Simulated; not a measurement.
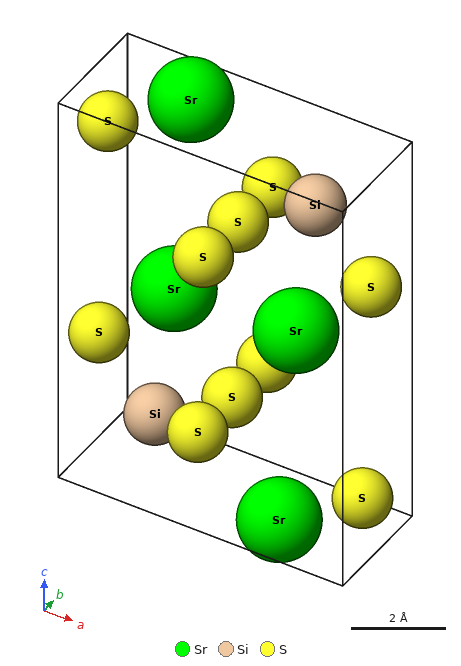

Shown here is a spheres-only view of the crystal, taken slightly off an axis. One conventional unit cell is framed, with atoms on its boundary repeated.

Sr$_{2}$SiS$_{4}$, space group P2_1/m (No. 11), a = 6.602 Å, b = 6.659 Å, c = 8.259 Å, α = 90.00°, β = 108.24°, γ = 90.00°. Provenance: a structure listed in the Materials Project. Earlier steps of the study may have refined or changed the cell and positions. A calculation with the program used it as input.

This one geometry was computed with an electronic-structure code (DFT, plane waves, PAW) at five levels of theory: PBE0, PBE with spin-orbit coupling, PBE, HSE06 and r2SCAN. It was relaxed beforehand with r2SCAN.

### How does the band gap change with the level of theory?

PBE with spin-orbit coupling: a gap of 2.96 eV, indirect; PBE: a gap of 2.96 eV, indirect; r2SCAN: a gap of 3.40 eV, indirect; HSE06: a gap of 3.96 eV, indirect; PBE0: a gap of 4.69 eV, indirect.

### Collect the results in a table.

| level | cutoff (eV) | k-mesh of the run's cell | gap (eV) | pressure (GPa) |
| --- | --- | --- | --- | --- |
| PBE0 | 420 | 2×2×2 | 4.69 | -0.1 |
| PBE with spin-orbit coupling | 420 | 4×4×4 | 2.96 | 1.0 |
| PBE | 420 | 4×4×4 | 2.96 | 1.0 |
| HSE06 | 420 | 2×2×2 | 3.96 | 0.0 |
| r2SCAN | 500 | 4×4×4 | 3.40 | 0.0 |

Gaps are taken on the k-mesh, the band path or extra points of each run.

Run times: 5 timed runs behind this (inputs of 14 atoms) took 11 to 42 s of wall time each (median 30 s), on one NVIDIA H100 GPU, with 2 threads of AMD EPYC 7R13 (Zen 3). Among them: PBE band structure, 11 s; r2SCAN single point, 30 s; HSE06 single point, 30 s; PBE0 single point, 42 s. Each time covers all that its run computed. The hosts were shared, so the times are rough. The program was a development build.
